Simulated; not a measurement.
**Ni3C: one cell, many SCF starts**

Wanted: the lowest electronic state of Ni3C in this cell. One SCF may end in a higher state, so several starts are tried. The cell (8 atoms) is Ni3C in the deposited crystal structure (space group R-3c). Source: COD entry 1528750; the sample's temperature and pressure aren't taken into account.

The COD entry's cell or inner coordinates are ideal or old and differ from later refinements, so a difference from it is no clean test against experiment.

Method: DFT PBE, PAW, plane waves, scalar-relativistic.

## (1) The system as given

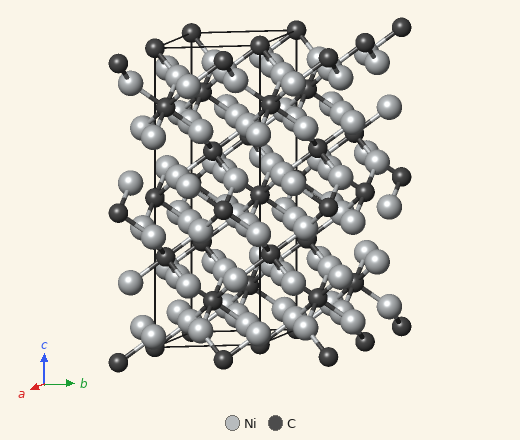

Start, viewed slightly off an axis; nickel light grey, carbon dark grey. 2×2×1 cells are drawn. Atoms on the faces are drawn again on the opposite ones. The cell drawn here is the conventional one.

Coordinates:

```cif
data_structure
_symmetry_space_group_name_H-M 'P 1'
_symmetry_Int_Tables_number 1
_cell_length_a 5.0455
_cell_length_b 5.0455
_cell_length_c 5.0455
_cell_angle_alpha 53.640
_cell_angle_beta 53.640
_cell_angle_gamma 53.640
_cell_volume 77.32
loop_
_atom_site_label
_atom_site_type_symbol
_atom_site_fract_x
_atom_site_fract_y
_atom_site_fract_z
_atom_site_occupancy
Ni1 Ni 0.08330 0.41670 0.75000 1
Ni2 Ni 0.75000 0.08330 0.41670 1
Ni3 Ni 0.41670 0.75000 0.08330 1
Ni4 Ni 0.91670 0.58330 0.25000 1
Ni5 Ni 0.25000 0.91670 0.58330 1
Ni6 Ni 0.58330 0.25000 0.91670 1
C1 C 0.50000 0.50000 0.50000 1
C2 C 0.00000 0.00000 0.00000 1
```

Labels such as C8 number the atoms in the order of the input file.

The first starts: parallel moments, plain SCF; opposed moments +-+-+-, plain SCF; no spin polarisation; spin on, no moments given (the program may seed its own), plain SCF. What is tried next depends on their ends.

A plain SCF has the search for lower states switched off and ends at the first converged state. 

The total moment includes the space between the atomic spheres.

## (2) Parallel moments, plain SCF

File input.yaml:

```yaml
crystal:
  lattice:
    - [2.27650137, 1.31433868, 4.30667]
    - [-2.27650137, 1.31433868, 4.30667]
    - [0.0, -2.62867736, 4.30667]
  atoms:
    - { symbol: Ni, position: [0.0833, 0.4167, 0.75], spin: 2.0 }
    - { symbol: Ni, position: [0.75, 0.0833, 0.4167], spin: 2.0 }
    - { symbol: Ni, position: [0.4167, 0.75, 0.0833], spin: 2.0 }
    - { symbol: Ni, position: [0.9167, 0.5833, 0.25], spin: 2.0 }
    - { symbol: Ni, position: [0.25, 0.9167, 0.5833], spin: 2.0 }
    - { symbol: Ni, position: [0.5833, 0.25, 0.9167], spin: 2.0 }
    - { symbol: C, position: [0.5, 0.5, 0.5] }
    - { symbol: C, position: [0.0, 0.0, 0.0] }
magnetization:
  spin_polarized: true
hamiltonian:
  xc: pbe
  pseudopotentials: { kind: paw }
basis:
  ecutwfc: 420
kpoints:
  mp_grid: { grid: [5, 5, 5] }
scf:
  occupations: { method: fermi_dirac, width: 0.05 }
  lower_state_search: "off"
output:
  forces: true
  stress: true
```

The run is started by

```console
$ dft run input.yaml --threads 2 --pin off --max-ram 5120MiB --backend cpu --events-out ev --progress --plain --runs-dir out
```

What it wrote (excerpt; [...] marks lines left out):

```text
[...]
Pseudopotentials: kind: paw
Pseudopotential: Ni, paw, valence charge 18, recommended cutoff 420 eV (normal), Ni.paw
Pseudopotential: C, paw, valence charge 4, recommended cutoff 420 eV (normal), C.paw
Functional definition: PBE
[...]
Crystal: 8 atoms, lattice volume = 77.316 Å³
Basis set: ecut = 420 eV, 1545 PW (Γ), exchange–correlation on 72×72×72 points (8 copies of the dense FFT grid, shifted against one another)
Bands: 77, of which v1, the nominal top of the filled ones, is band 58 counted from 1 (57 counted from 0)
Symmetry: 12 space group operations
Space group: R-3c (ITA 167), of the structure as read, at distance tolerance 4.3e-5 Å
Magnetic group: BNS 167.103 (UNI 1333), of the structure as read, at distance tolerance 4.3e-5 Å
k-points: 19 of 125
[...]
Starting moments: Σ|m| = 12 μB on 6 of 8 sites
[...]
SCF iter   1: F=—  HF=-35537.359459 eV  |F-HF|=—  |Δ(HF+E_count)|=         —  Δρ=2.06e-1 (↑1.44e-1 ↓2.06e-1)  dr2=4.37e0  dr2_m=2.07e1  M=3.161 μB ∫|m|=4.000 μB  β_m=0.30  ethr=3.10e-3  ⟨swp⟩=5.8  Hψ=9594  notcnv=0
[...]
spin=Collinear: Kerker preconditioning applied to the charge; magnetization (m = ρ↑ − ρ↓) channel mixes plain (no charge-response kernel on spin).
spin-set hold released at iteration 1 (the charge has settled, or the pull on large starting moments outlasts its swing): the magnetisation degrees of freedom join the quasi-Newton model from the next iteration; the mixer history was flushed
[...]
SCF iter  12: F=-35539.703015 eV  HF=-35539.703015 eV  |F-HF|=2.11e-10  |Δ(HF+E_count)|=  2.26e-10  Δρ=4.63e-7 (↑4.15e-7 ↓4.63e-7)  dr2=3.38e-10  dr2_m=5.75e-12  M=-0.000 μB ∫|m|=0.000 μB  ethr=2.94e-12  ⟨swp⟩=2.0  Hψ=7252  notcnv=0
WARN: the starting moments were not kept: the SCF closed with an absolute magnetisation of 3.1e-6 μB, where they sum to 12 μB in size (6 sites). That is at most 0.1 of that sum. Measured as dr2_m measures the in/out step, that magnetisation stands 6.6e-13 eV from none, at or under the [...]
SCF converged after 12 iterations
Magnetization: -0.0000 μB (58.0000 up, 58.0000 down)
Absolute magnetization: 0.0000 μB (∫|ρ↑−ρ↓|, with the PAW one-centre terms)
Spin contamination: 0.0000 ħ² per cell (⟨S²⟩ above its minimum at these occupations)
[...]
Free energy (F): -35539.703015 eV
[...]
E sigma→0 (E₀):  -35539.677506 eV
Entropy (-TS):   -0.051017 eV (-6.377 meV/atom)
Fermi energy:    17.399125 eV
[...]
--- Forces (eV/Å), atoms counted from 1 ---
  atom   1  Ni    -0.34498028     0.00000000    -0.00000000
  atom   2  Ni     0.17249014    -0.29876168     0.00000000
  atom   3  Ni     0.17249014     0.29876168    -0.00000000
  atom   4  Ni     0.34498028    -0.00000000     0.00000000
  atom   5  Ni    -0.17249014     0.29876168    -0.00000000
  atom   6  Ni    -0.17249014    -0.29876168     0.00000000
  atom   7  C      0.00000000     0.00000000     0.00000000
  atom   8  C      0.00000000    -0.00000000    -0.00000000
[...]
--- Stress (GPa, compression-positive) ---
        7.352738      -0.000000      -0.000000
       -0.000000       7.352738      -0.000000
       -0.000000      -0.000000       6.454060
  P = ⅓ Tr σ = 7.0532 GPa (70.532 kbar)
```

It took 6.5 s on 2 threads of Intel Xeon Platinum 8488C (Sapphire Rapids), shared host; peak memory 0.55 GiB.

End: non-magnetic, no gap on the k-mesh.

## (3) Opposed moments +-+-+-, plain SCF

Changes to input.yaml since step 2:

```diff
@@ -7,7 +7,7 @@
     - { symbol: Ni, position: [0.0833, 0.4167, 0.75], spin: 2.0 }
-    - { symbol: Ni, position: [0.75, 0.0833, 0.4167], spin: 2.0 }
+    - { symbol: Ni, position: [0.75, 0.0833, 0.4167], spin: -2.0 }
     - { symbol: Ni, position: [0.4167, 0.75, 0.0833], spin: 2.0 }
-    - { symbol: Ni, position: [0.9167, 0.5833, 0.25], spin: 2.0 }
+    - { symbol: Ni, position: [0.9167, 0.5833, 0.25], spin: -2.0 }
     - { symbol: Ni, position: [0.25, 0.9167, 0.5833], spin: 2.0 }
-    - { symbol: Ni, position: [0.5833, 0.25, 0.9167], spin: 2.0 }
+    - { symbol: Ni, position: [0.5833, 0.25, 0.9167], spin: -2.0 }
     - { symbol: C, position: [0.5, 0.5, 0.5] }
```

The run is started by

```console
$ dft run input.yaml --threads 2 --pin off --max-ram 5120MiB --backend cpu --events-out ev --progress --plain --runs-dir out
```

What it wrote (excerpt; [...] marks lines left out):

```text
[... 12 lines as in an earlier run ...]
Symmetry: 2 space group operations
Space group: C2 (ITA 5), of the structure as read, at distance tolerance 4.3e-5 Å
Magnetic group: BNS 15.88 (UNI 95), of the structure as read, at distance tolerance 4.3e-5 Å
k-points: 39 of 125 (time reversal used)
[... 6 lines as in an earlier run ...]
Starting moments: Σ|m| = 12 μB on 6 of 8 sites
Starting magnetic order: antiferromagnet; an inversion exchanges its spin sublattices: spin-degenerate at every k-point
[... 2 lines as in an earlier run ...]
SCF iter   1: F=—  HF=-35537.597951 eV  |F-HF|=—  |Δ(HF+E_count)|=         —  Δρ=1.68e-1 (↑1.68e-1 ↓1.68e-1)  dr2=4.56e0  dr2_m=1.82e1  M=-0.000 μB ∫|m|=4.317 μB  β_m=0.30  ethr=3.10e-3  ⟨swp⟩=5.3  Hψ=19683  notcnv=0  defer=207
[...]
[... 2 lines as in an earlier run ...]
[...]
SCF iter  18: F=-35539.703015 eV  HF=-35539.703015 eV  |F-HF|=1.32e-9  |Δ(HF+E_count)|=   2.26e-9  Δρ=8.60e-7 (↑7.38e-7 ↓8.60e-7)  dr2=1.47e-9  dr2_m=7.84e-12  M=0.000 μB ∫|m|=0.000 μB  ethr=2.25e-11  ⟨swp⟩=2.1  Hψ=14997  notcnv=0
WARN: the starting moments were not kept: the SCF closed with an absolute magnetisation of 3.5e-6 μB, where they sum to 12 μB in size (6 sites). That is at most 0.1 of that sum. Measured as dr2_m measures the in/out step, that magnetisation stands 4.3e-12 eV from none, at or under the [...]
SCF converged after 18 iterations
Magnetization: 0.0000 μB (58.0000 up, 58.0000 down)
Absolute magnetization: 0.0000 μB (∫|ρ↑−ρ↓|, with the PAW one-centre terms)
Spin contamination: 0.0000 ħ² per cell (⟨S²⟩ above its minimum at these occupations)
[...]
Free energy (F): -35539.703015 eV
[...]
E sigma→0 (E₀):  -35539.677506 eV
Entropy (-TS):   -0.051017 eV (-6.377 meV/atom)
Fermi energy:    17.399122 eV
[... 30 lines left out: energy terms, forces, stress ...]
```

Run time: 29 s. Hardware: 2 threads of Intel Xeon Platinum 8488C (Sapphire Rapids), shared host; peak memory 0.67 GiB.

This is the state of step 2 again (non-magnetic), after 18 iterations.

## (4) No spin polarisation

File input.yaml:

```yaml
crystal:
  lattice:
    - [2.27650137, 1.31433868, 4.30667]
    - [-2.27650137, 1.31433868, 4.30667]
    - [0.0, -2.62867736, 4.30667]
  atoms:
    - { symbol: Ni, position: [0.0833, 0.4167, 0.75] }
    - { symbol: Ni, position: [0.75, 0.0833, 0.4167] }
    - { symbol: Ni, position: [0.4167, 0.75, 0.0833] }
    - { symbol: Ni, position: [0.9167, 0.5833, 0.25] }
    - { symbol: Ni, position: [0.25, 0.9167, 0.5833] }
    - { symbol: Ni, position: [0.5833, 0.25, 0.9167] }
    - { symbol: C, position: [0.5, 0.5, 0.5] }
    - { symbol: C, position: [0.0, 0.0, 0.0] }
hamiltonian:
  xc: pbe
  pseudopotentials: { kind: paw }
basis:
  ecutwfc: 420
kpoints:
  mp_grid: { grid: [5, 5, 5] }
scf:
  occupations: { method: fermi_dirac, width: 0.05 }
  lower_state_search: "off"
output:
  forces: true
  stress: true
  write_density: true
  write_potential: true
  elf: true
  volumetric_format: npy
```

The run is started by

```console
$ dft run input.yaml --threads 2 --pin off --max-ram 5120MiB --backend cpu --events-out ev --progress --plain --runs-dir out
```

What it wrote (excerpt; [...] marks lines left out):

```text
[... 11 lines as in an earlier run ...]
Bands: 70, of which v1, the nominal top of the filled ones, is band 58 counted from 1 (57 counted from 0)
[... 8 lines as in an earlier run ...]
[...]
[... 2 lines as in an earlier run ...]
SCF iter   1: F=—  HF=-35539.702586 eV  |F-HF|=—  |Δ(HF+E_count)|=         —  Δρ=5.90e-3  dr2=5.10e-3  ethr=1.77e-3  ⟨swp⟩=5.5  Hψ=4001  notcnv=0  defer=39
[...]
SCF iter   7: F=-35539.703015 eV  HF=-35539.703015 eV  |F-HF|=5.81e-9  |Δ(HF+E_count)|=   2.48e-8  Δρ=4.35e-6  dr2=1.21e-8  ethr=8.62e-11  ⟨swp⟩=13.1  Hψ=9875  notcnv=0
[...]
SCF converged after 7 iterations
Free energy (F): -35539.703015 eV
[...]
E sigma→0 (E₀):  -35539.677506 eV
Entropy (-TS):   -0.051017 eV (-6.377 meV/atom)
Fermi energy:    17.399094 eV
[... 35 lines left out: energy terms, forces, stress, bands ...]
```

Wall time 3 s (2 threads of Intel Xeon Platinum 8488C (Sapphire Rapids), shared host); peak memory 0.48 GiB.

The run ends in the same state as step 2 (non-magnetic); it took 7 iterations.

## (5) Spin on, no moments given (the program may seed its own), plain SCF

Changes to input.yaml since step 4:

```diff
@@ -31 +31,3 @@
   volumetric_format: npy
+magnetization:
+  spin_polarized: true
```

The run is started by

```console
$ dft run input.yaml --threads 2 --pin off --max-ram 5120MiB --backend cpu --events-out ev --progress --plain --runs-dir out
```

What it wrote (excerpt; [...] marks lines left out):

```text
band count auto-derived: 72 (N_el = 116.0; filled up to band 58; 70 by the electrons, moments and atoms)
[... 11 lines as in an earlier run ...]
Bands: 72, of which v1, the nominal top of the filled ones, is band 58 counted from 1 (57 counted from 0)
[... 11 lines as in an earlier run ...]
[...]
SCF iter   1: F=—  HF=-35540.490591 eV  |F-HF|=—  |Δ(HF+E_count)|=         —  Δρ=4.28e-2 (↑4.28e-2 ↓4.28e-2)  dr2=2.91e0  dr2_m=0.00e0  M=0.000 μB ∫|m|=0.000 μB  β_m=0.30  ethr=2.51e-3  ⟨swp⟩=1.8  Hψ=5755  notcnv=0
[...]
[... 1 line as in an earlier run ...]
[...]
SCF iter  14: F=-35539.703015 eV  HF=-35539.703015 eV  |F-HF|=1.85e-8  |Δ(HF+E_count)|=   7.10e-9  Δρ=2.74e-6 (↑2.74e-6 ↓2.74e-6)  dr2=1.81e-8  dr2_m=0.00e0  M=0.000 μB ∫|m|=0.000 μB  ethr=8.62e-11  ⟨swp⟩=12.7  Hψ=10174  notcnv=0
[...]
this state was not tested for a lower state beside it, because too few of the mixer's solves of this state at the end of the SCF gave a reading for the test (the SCF was short, the solves that were read can be of a state that the SCF has left, the mixer's history had been emptied shortly [...]
SCF converged after 14 iterations
Magnetization: 0.0000 μB (58.0000 up, 58.0000 down)
Absolute magnetization: 0.0000 μB (∫|ρ↑−ρ↓|)
Spin contamination: 0.0000 ħ² per cell (⟨S²⟩ above its minimum at these occupations)
Per-site moments (μB) at R_I (Å): [(0.0, 0.767600117712383), (0.0, 0.767600117712383), (0.0, 0.767600117712383), (0.0, 0.7676001177123829), (0.0, 0.7676001177123827), (0.0, 0.7676001177123829), (0.0, 0.7676001177123827), (0.0, 0.7676001177123829)]
Free energy (F): -35539.703015 eV
[...]
E sigma→0 (E₀):  -35539.677506 eV
Entropy (-TS):   -0.051017 eV (-6.377 meV/atom)
Fermi energy:    17.399175 eV
[... 35 lines left out: energy terms, forces, stress, bands ...]
```

Run time: 6.4 s. Hardware: 2 threads of Intel Xeon Platinum 8488C (Sapphire Rapids), shared host; peak memory 0.54 GiB.

Nothing new: the 14 iterations lead to the state found in step 2 (non-magnetic).

## (6) Parallel moments scaled by 1.5, plain SCF

File input.yaml:

```yaml
crystal:
  lattice:
    - [2.27650137, 1.31433868, 4.30667]
    - [-2.27650137, 1.31433868, 4.30667]
    - [0.0, -2.62867736, 4.30667]
  atoms:
    - { symbol: Ni, position: [0.0833, 0.4167, 0.75], spin: 3.0 }
    - { symbol: Ni, position: [0.75, 0.0833, 0.4167], spin: 3.0 }
    - { symbol: Ni, position: [0.4167, 0.75, 0.0833], spin: 3.0 }
    - { symbol: Ni, position: [0.9167, 0.5833, 0.25], spin: 3.0 }
    - { symbol: Ni, position: [0.25, 0.9167, 0.5833], spin: 3.0 }
    - { symbol: Ni, position: [0.5833, 0.25, 0.9167], spin: 3.0 }
    - { symbol: C, position: [0.5, 0.5, 0.5] }
    - { symbol: C, position: [0.0, 0.0, 0.0] }
magnetization:
  spin_polarized: true
hamiltonian:
  xc: pbe
  pseudopotentials: { kind: paw }
basis:
  ecutwfc: 420
kpoints:
  mp_grid: { grid: [5, 5, 5] }
scf:
  occupations: { method: fermi_dirac, width: 0.05 }
  lower_state_search: "off"
output:
  forces: true
  stress: true
```

The run is started by

```console
$ dft run input.yaml --threads 2 --pin off --max-ram 5120MiB --backend cpu --events-out ev --progress --plain --runs-dir out
```

What it wrote (excerpt; [...] marks lines left out):

```text
[... 11 lines as in an earlier run ...]
Bands: 81, of which v1, the nominal top of the filled ones, is band 58 counted from 1 (57 counted from 0)
[... 10 lines as in an earlier run ...]
Starting moments: Σ|m| = 18 μB on 6 of 8 sites
[... 2 lines as in an earlier run ...]
SCF iter   1: F=—  HF=-35532.461592 eV  |F-HF|=—  |Δ(HF+E_count)|=         —  Δρ=2.71e-1 (↑2.27e-1 ↓2.71e-1)  dr2=4.38e0  dr2_m=4.30e1  M=4.962 μB ∫|m|=5.716 μB  β_m=0.30  ethr=3.10e-3  ⟨swp⟩=6.0  Hψ=10532  notcnv=0  defer=4
[...]
[... 1 line as in an earlier run ...]
[...]
spin-set hold released at iteration 7 (site moments contracting): the magnetisation degrees of freedom join the quasi-Newton model from the next iteration; the mixer history was flushed
[...]
SCF iter  17: F=-35539.703015 eV  HF=-35539.703015 eV  |F-HF|=3.57e-10  |Δ(HF+E_count)|=  3.93e-10  Δρ=5.13e-7 (↑4.09e-7 ↓5.13e-7)  dr2=4.17e-10  dr2_m=1.05e-11  M=-0.000 μB ∫|m|=0.000 μB  ethr=2.48e-12  ⟨swp⟩=1.1  Hψ=6385  notcnv=0
WARN: the starting moments were not kept: the SCF closed with an absolute magnetisation of 5.8e-6 μB, where they sum to 18 μB in size (6 sites). That is at most 0.1 of that sum. Measured as dr2_m measures the in/out step, that magnetisation stands 4.5e-12 eV from none, at or under the [...]
SCF converged after 17 iterations
Magnetization: -0.0000 μB (58.0000 up, 58.0000 down)
Absolute magnetization: 0.0000 μB (∫|ρ↑−ρ↓|, with the PAW one-centre terms)
Spin contamination: 0.0000 ħ² per cell (⟨S²⟩ above its minimum at these occupations)
[...]
Free energy (F): -35539.703015 eV
[...]
E sigma→0 (E₀):  -35539.677506 eV
Entropy (-TS):   -0.051017 eV (-6.377 meV/atom)
Fermi energy:    17.399126 eV
[... 30 lines left out: energy terms, forces, stress ...]
```

Wall time 8.4 s (2 threads of Intel Xeon Platinum 8488C (Sapphire Rapids), shared host); peak memory 0.55 GiB.

This is the state of step 2 again (non-magnetic), after 17 iterations.

## (7) All ends together

```csv
step,iterations,state,moments of Ni1 Ni2 Ni3 Ni4 Ni5 Ni6 (μB),total (μB),gap (eV),pressure (GPa),above lowest (meV/atom)
2,12,1,0.00 0.00 0.00 0.00 0.00 0.00,0.00,none,7.1,0.0
3,18,1,0.00 0.00 0.00 0.00 0.00 0.00,0.00,none,7.1,0.0
4,7,1,0.00 0.00 0.00 0.00 0.00 0.00,0.00,none,7.1,0.0
5,14,1,0.00 0.00 0.00 0.00 0.00 0.00,0.00,none,7.1,0.0
6,17,1,0.00 0.00 0.00 0.00 0.00 0.00,0.00,none,7.1,0.0
```

States are numbered from the lowest. Starts by step: 2 parallel moments, plain SCF; 3 opposed moments +-+-+-, plain SCF; 4 no spin polarisation; 5 spin on, no moments given (the program may seed its own), plain SCF; 6 parallel moments scaled by 1.5, plain SCF.

The 5 runs of this session took 54 s in all, from 3 s to 29 s each.

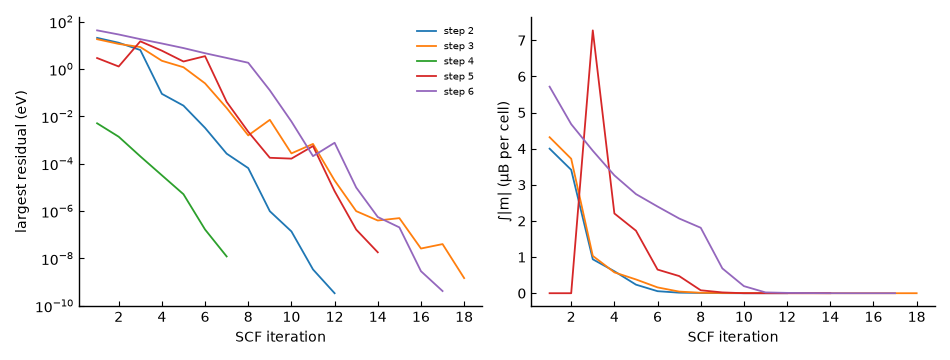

Residual and absolute moment along the iterations.

## (8) What came out

```
         quantity                    value
  distinct states  1 from 5 converged runs
     lowest state             non-magnetic
     total moment         0.00 μB per cell
gap on the k-mesh                     none
         pressure                  7.1 GPa
    largest force               0.345 eV/Å
```

What this shows: The 5 converged runs end in 1 distinct state. Spin polarisation gains nothing here: every starting moment dies out. These are lowest states among those tried, not proven ground states.
